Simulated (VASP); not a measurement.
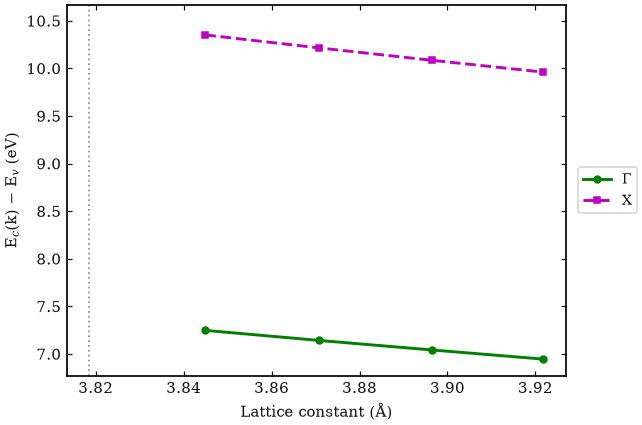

Lowest conduction level at each named k point, counted from the valence-band top at R. One run is left out (dotted line).

System: cubic perovskite-type NaMgF3, space group Pm-3m, 5 atoms in the cell. The cell is scaled uniformly. VASP 6.6.1; r2SCAN, VASP PAW PBE potentials, release 64 (Mg, Na_pv, F), no spin polarisation, no spin-orbit coupling, 6×6×6 k mesh, 520 eV cutoff.

| cell | Γ (eV) | X (eV) |
| --- | --- | --- |
| a = 3.845 Å | 7.25 | 10.35 |
| a = 3.871 Å | 7.14 | 10.21 |
| a = 3.897 Å | 7.04 | 10.08 |
| a = 3.922 Å | 6.95 | 9.96 |

**Estimate the values at a = 3.819 Å.**

Fits through the other points against the logarithm of the volume give 7.35 eV at Γ and 10.48 eV at X (straight lines). The run itself gives 7.36 and 10.49 eV, within 0.01 eV of the estimates.

**What are the deformation potentials dE/d ln V?**

Straight lines against ln V have slopes of −5.1 eV at Γ and −6.7 eV at X.

**Which of these conduction levels is lowest, and does that change?**

The lowest is the one at Γ, over the whole range, so among these points the gap stays indirect.

The PAW data sets were made with another functional. LDA, GGA and most meta-GGA functionals understate gaps. NaMgF3 is cubic only at high temperature; at room temperature it is distorted.

Run times: 5 timed runs behind this (r2SCAN equation of state; inputs of 5 atoms) took 30 to 39 s of wall time each (median 36 s), on 2 MPI ranks of Intel Xeon Platinum 8488C (Sapphire Rapids). Launch command: `mpirun -np 2 vasp_std > vasp.out`. The hosts were shared with other jobs, which can slow a run.
